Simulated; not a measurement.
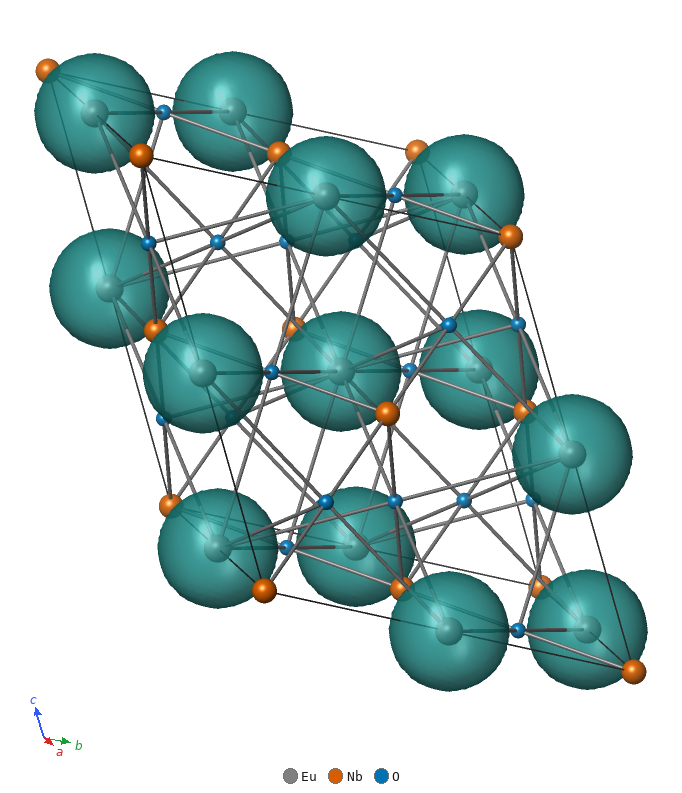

Figure 1: EuNbO₃. Isosurface of the spin density at +0.2 e/Å³ (teal), seen at an oblique angle. Sticks mark near contacts.

Space group Pm-3m; no Hubbard U on the f states and no spin–orbit coupling; spin-polarised.

Method: DFT PBEsol, scalar-relativistic, plane waves, PAW.

In a PAW calculation such maps are meaningful between the atoms, not at the nuclei.

> Which atoms carry the moments, and with what signs?

The spin density sits on Eu: +6.8 μB (×4) in one cell of 20 atoms: parallel moments (a ferromagnetic arrangement) in this solution. The cell of the calculation (20 atoms) carries 27.9 μB of net spin moment.

Timing: the PBEsol single point behind this (20 atoms in its input) took 13 s of wall time on 8 threads of Arm Neoverse V1, with a peak memory of 1.6 GiB. The host was shared, and the program was a development build.
